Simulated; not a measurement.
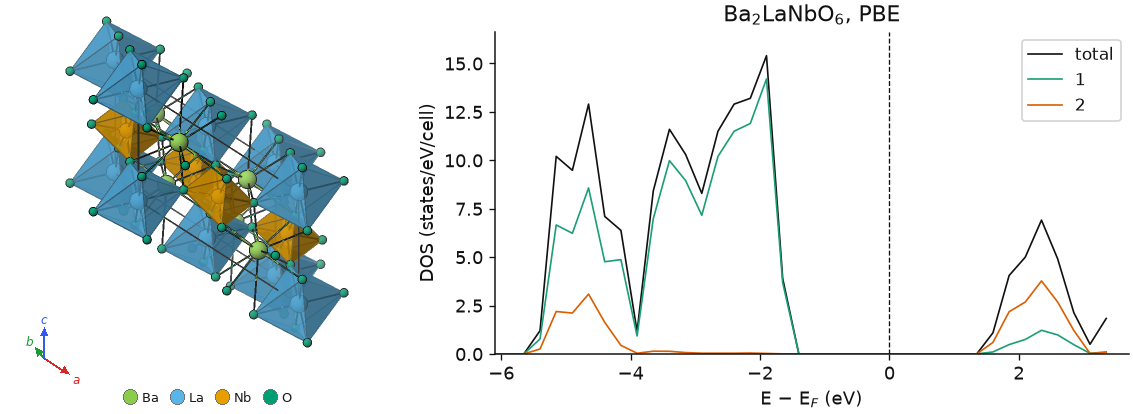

Density of states, beside the structure. Energies are counted from the Fermi level. The partial curves are projected on Löwdin-orthogonalised atomic shells.

System: Ba$_{2}$LaNbO$_{6}$, space group C2/m, 10 atoms in the cell, a database entry, rescaled.

Computed with an electronic-structure code: DFT with PBE, PAW plane waves, no spin polarisation, 5×5×5 k mesh.

Question: Assign each number in the legend. The candidates: Nb 4d, O 2p.

Answer: 1 is O 2p; 2 is Nb 4d.

Question: Is there a gap at the Fermi level, and how wide?

Answer: There is a gap; over the k points computed it is 3.07 eV.

The atoms aren't at rest in this cell (largest force 1.8 eV/Å), so the relaxed material can differ.

Timing: the run behind this (10 atoms in its input) needed 94 s of wall time on one thread (processor not recorded). The program was a development build.
